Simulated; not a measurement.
A series of calculations on TiAl$_{2}$

## 1. Relaxation

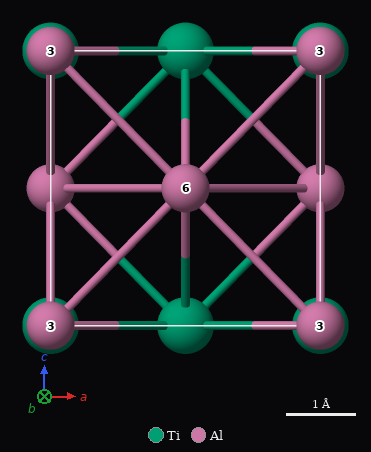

Starting structure of a crystal of TiAl₂ (set up in Cmmm) (coarse preliminary run). Style: ball-and-stick. Shown: the conventional cell (2 times the calculation's cell), along the b axis. Lengths and directions refer to the drawn axes.

Level of theory: DFT PBEsol, scalar-relativistic, plane waves, PAW.

Input
```yaml
crystal:
  lattice:
    - [1.97955, -6.0472, 0.0]
    - [1.97955, 6.0472, 0.0]
    - [0.0, 0.0, 4.0315]
  atoms:
    - { symbol: Ti, position: [0.649, 0.351, 0.0] }
    - { symbol: Ti, position: [0.351, 0.649, 0.0] }
    - { symbol: Al, position: [0.0, 0.0, 0.0] }
    - { symbol: Al, position: [0.824, 0.176, 0.5] }
    - { symbol: Al, position: [0.176, 0.824, 0.5] }
    - { symbol: Al, position: [0.5, 0.5, 0.5] }
basis:
  ecutwfc: 420
kpoints:
  mp_grid: { grid: [6, 6, 6] }
hamiltonian:
  xc: pbesol
scf:
  occupations: { method: gaussian, width: 0.1 }
output:
  forces: true
  stress: true
  eigenvalues: true
relax:
  adjacent_minimum: "off"
  f_tol: 0.05
  max_steps: 80
  cell: { stress_tol: 0.5 }
```

Launched with:
```bash
dft run input.yaml --threads 2 --pin off --max-ram 5120MiB --backend cpu --events-out ev --progress --plain --runs-dir out
```

### Where does the relaxation end?

The energy falls by 0.118 eV per cell of the calculation in 2 accepted moves (4 points after the start). The largest force component goes from 0.84 to 0.023 eV/Å. The pressure goes from −2.77 to 0.17 GPa. The line search rejected the trial step at point 1 of the run, counted from 0. The SCF was repeated once at an unchanged geometry on a basis and grid sized afresh for the cell, which shifted the energy by 0.8 meV per cell of the calculation at most. The largest moves relative to the cell, 0.090 Å, are those of Ti1 and Ti2. Ti2 goes along +b. By element the largest moves are Ti 0.090 Å, Al 0.036 Å. The drawn cell changes as follows: a 3.959 → 3.896 Å (−1.6 %), b 12.094 → 12.044 Å (−0.4 %), c 4.032 → 3.975 Å (−1.4 %); the volume changes by −3.4 %. Among the contacts that change: Ti1–Ti2 3.144 → 2.979 Å, Ti1–Al4 2.923 → 2.858 Å, Al4–Al6 2.907 → 2.852 Å, Ti1–Al5 2.844 → 2.790 Å. The space group stays Cmmm (No. 65). Cost: 18 s on 2 threads of Arm Neoverse V2 (shared host), peak memory 0.44 GiB.

After the run, drawn alike:

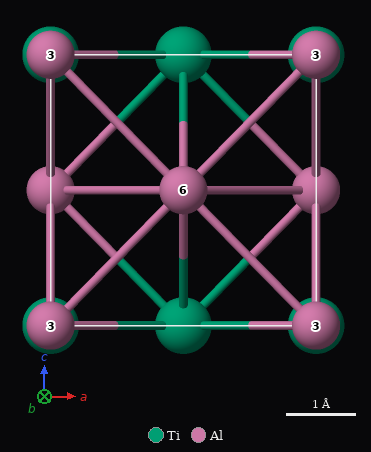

## 2. Scan

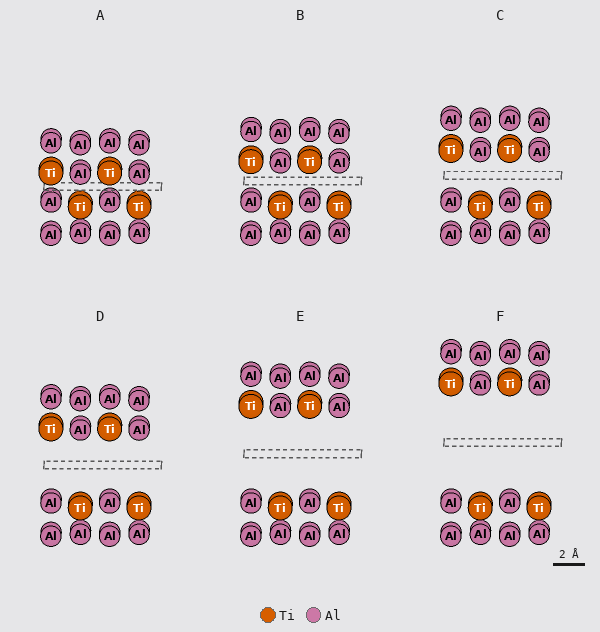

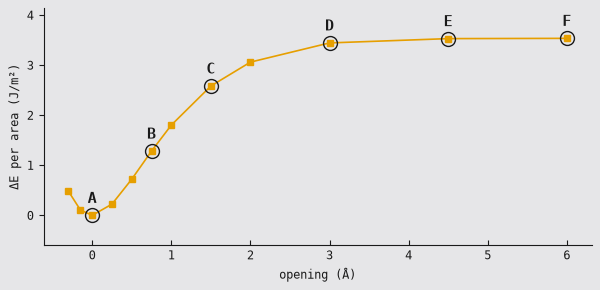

Energy scan for solid TiAl2 (Cmmm), in which the crystal is pulled apart rigidly along the normal of the (0 −1 0) plane of the conventional cell, at a cut between a plane of Al/Ti below and one of Al/Ti above, 1.86 Å apart. One cut stands in each cell, which starts 12.1 Å high; nothing is relaxed, and the dashed outline marks the cut. The lettered frames are marked on the plot. The picture is a spheres-only view of the layers on both sides of the cut, seen from the side, nearly along the cut plane.

Level of theory: DFT PBEsol, scalar-relativistic, plane waves, PAW. Settings: plane-wave cutoff 420 eV; k-point mesh 12 × 12 × 4; occupations gaussian; smearing width 0.15 eV; no spin polarisation. Energies (free energies at the smearing named) are counted from the relaxed crystal.

Q: What does the scan show?

A: At the widest opening, 6.00 Å, the energy has risen by 3.537 J/m², where the curve has levelled off: this is the ideal work of separation, the sum of the two unrelaxed surface energies of a slab 12.1 Å thick. The steepest rise lies between 0.50 Å and 0.75 Å, with a mean traction of about 22 GPa. Pressing the cut together by 0.30 Å costs 0.481 J/m².

The computed points:

| opening (Å) | ΔE per area (J/m²) |
| --- | --- |
| −0.30 | 0.481 |
| −0.15 | 0.110 |
| 0.00 | 0.000 |
| 0.25 | 0.225 |
| 0.50 | 0.723 |
| 0.75 | 1.285 |
| 1.00 | 1.803 |
| 1.50 | 2.584 |
| 2.00 | 3.062 |
| 3.00 | 3.445 |
| 4.50 | 3.532 |
| 6.00 | 3.537 |

## 3. Scan

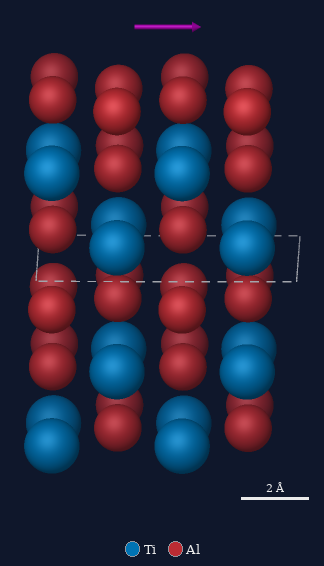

A scan of crystalline TiAl₂ (Cmmm): the crystal above a cut along the (0 −1 0) plane of the conventional cell (between a plane of Al below and one of Al/Ti above, 1.88 Å apart) is slid rigidly by fractions of an in-plane lattice vector 3.90 Å long (a generalised stacking fault). One cut stands in each cell, which starts 12.1 Å high; nothing is relaxed, and the dashed outline marks the cut, the arrow on top the direction of slip. The picture shows the perfect crystal around the cut (dashed). The picture is a spheres-only view of the layers on both sides of the cut, seen from the side, nearly along the cut plane.

Method: DFT PBEsol, scalar-relativistic, plane waves, PAW. Set-up: plane-wave cutoff 420 eV; k-point mesh 12 × 12 × 4; occupations gaussian; smearing width 0.15 eV; no spin polarisation. Energies (free energies at the smearing named) are counted from the relaxed crystal.

Input file:
```yaml
crystal:
  lattice:
    - [-3.9006678793, 0.0, 0.0]
    - [0.0, 0.0, -3.9724249782]
    - [0.0, -12.0525533426, 0.0]
  atoms:
    - { symbol: Ti, position: [0.0, 0.0, 0.6562199821] }
    - { symbol: Ti, position: [0.5, 0.0, 0.1562199821] }
    - { symbol: Ti, position: [0.0, 0.0, 0.3437800179] }
    - { symbol: Ti, position: [0.5, 0.0, 0.8437800179] }
    - { symbol: Al, position: [1.0, 0.0, 0.0] }
    - { symbol: Al, position: [0.5, 0.0, 0.5] }
    - { symbol: Al, position: [0.0, 0.5, 0.8270962382] }
    - { symbol: Al, position: [0.5, 0.5, 0.3270962382] }
    - { symbol: Al, position: [0.0, 0.5, 0.1729037618] }
    - { symbol: Al, position: [0.5, 0.5, 0.6729037618] }
    - { symbol: Al, position: [0.0, 0.5, 0.5] }
    - { symbol: Al, position: [0.5, 0.5, 0.0] }
basis:
  ecutwfc: 420
kpoints:
  mp_grid: { grid: [12, 12, 4] }
hamiltonian:
  xc: pbesol
scf:
  occupations: { method: gaussian, width: 0.15 }
output:
  forces: true
  stress: true
  eigenvalues: true
  write_density: true
  write_potential: true
  elf: true
  volumetric_format: npy
```

Command:
```bash
dft run input.yaml --threads 2 --pin off --max-ram 5120MiB --backend cpu --events-out ev --progress --plain --runs-dir out
```

**What energies does the calculation give (the slip: 0.00, 0.10, 0.20, 0.30, 0.40, 0.60, 0.80, 1.00)?**

```
slip (fraction of the lattice vector)  γ (mJ/m²)
                                 0.00          0
                                 0.10        403
                                 0.20       1668
                                 0.30       3687
                                 0.40       5719
                                 0.60       5719
                                 0.80       1668
                                 1.00          0
```

Points that are alike by symmetry were computed once.

The curve starts and ends at zero, since a full lattice vector restores the crystal. Its highest computed point is 5719 mJ/m² at slip 0.40 and 0.60. The points are too sparse to place its extrema closely. Relaxation across the fault would lower the values.

As a plot (hollow markers are points alike by symmetry):

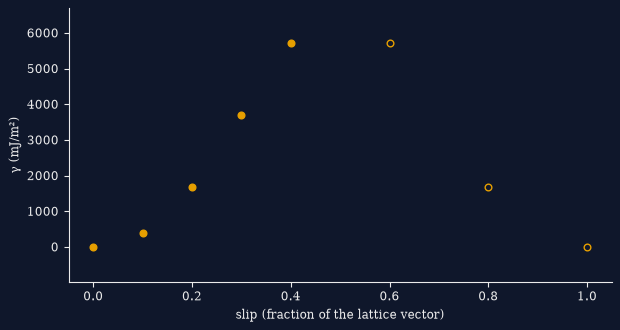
